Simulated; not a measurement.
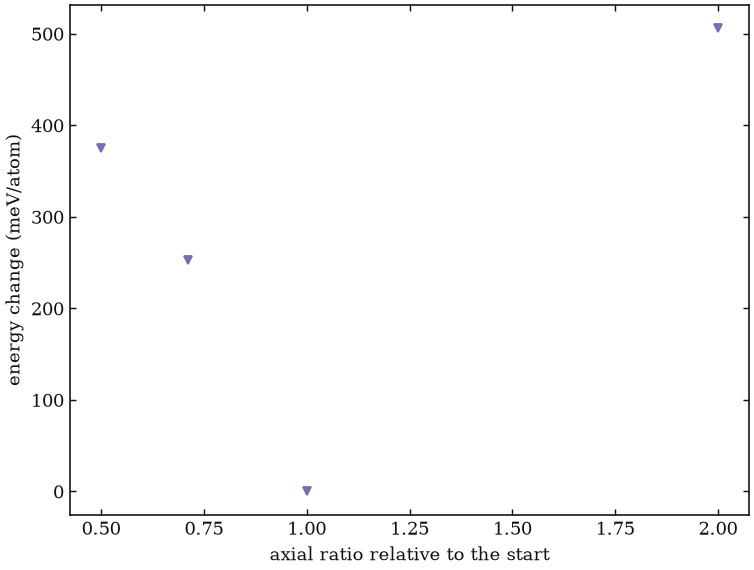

The plot gives the computed energy change against relative axial ratio for InAs, space group Fm-3m (No. 225).

The given structure:
```yaml
crystal:
  lattice:
    - [0.00000, 2.87730, 2.87730]
    - [2.87730, 0.00000, 2.87730]
    - [2.87730, 2.87730, 0.00000]
  atoms:
    - { symbol: In, position: [0.50000, 0.50000, 0.50000] }
    - { symbol: As, position: [0.00000, 0.00000, 0.00000] }
```

Calculation: deformation of a crystal at fixed volume, lengths along the axis scaled against those across it, fractional coordinates fixed, by plane-wave density functional theory with PAW datasets, free energies less that of the undisturbed cell, pressure positive in compression; scalar-relativistic. Level: r2SCAN, no spin polarisation.

wave cutoff 500 eV; k mesh 16×16×16; occupations Gaussian; smearing width 0.15 eV; k shift (0, 0, 0) (mesh steps); start as given; path trigonal; axis direction (0.5774, 0.5774, 0.5774) (Cartesian unit vector).

From this curve and the settings, what does the calculation give for the pressure at the same points?

The pressure goes from −3.570 GPa at relative axial ratio 0.50 to −2.733 GPa at 2.00, not monotonically, with a high of −2.210 GPa at 0.71.

```json
{"axial ratio relative to the start": "0.50", "pressure (GPa)": "-3.570"}
{"axial ratio relative to the start": "0.71", "pressure (GPa)": "-2.210"}
{"axial ratio relative to the start": "1.00", "pressure (GPa)": "-2.383"}
{"axial ratio relative to the start": "2.00", "pressure (GPa)": "-2.733"}
```

Caveats: reference crystal is not relaxed.

Cost: 4 of the runs behind this (r2SCAN single point; inputs of 2 atoms) needed 4.8 to 14 s of wall time each, on one thread (processor not recorded). The program was a development build.
